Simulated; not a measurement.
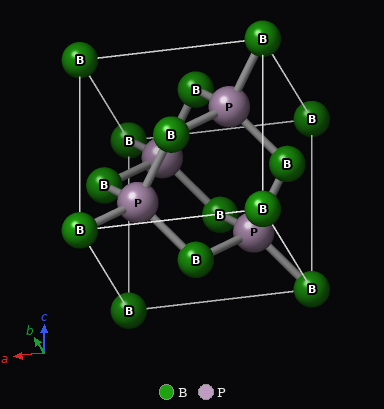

An orthographic ball-and-stick view of the structure, from a general direction. The conventional unit cell is outlined; an atom on or near a face, edge or corner is repeated at each equivalent position.

The lattice constants are a = 4.55 Å, b = 4.55 Å, c = 4.55 Å, α = 90.00°, β = 90.00°, γ = 90.00°.

Bond cut-offs: B–P up to 2.22 Å (cut-off distances).

> Which compound is drawn?

BP. The cell holds 4 B, 4 P, counting shared atoms by their share.

> Lattice type?

Face-centred cubic.

> What lies around P?

Each P has four B in a tetrahedral arrangement at about 2.0 Å.

> How far does the bonding extend?

The bonds build a three-dimensional framework.

The initial geometry was a structure based on an entry of the Crystallography Open Database. Earlier steps of the study may have refined or changed the cell and positions. A calculation with the program used it as input.

Timing: a run of the PBE single point behind this (6 atoms in its input) needed 4.4 s of wall time on 2 threads of Arm Neoverse V1, with a peak memory of 0.38 GiB. The host was shared, and the program was a development build.
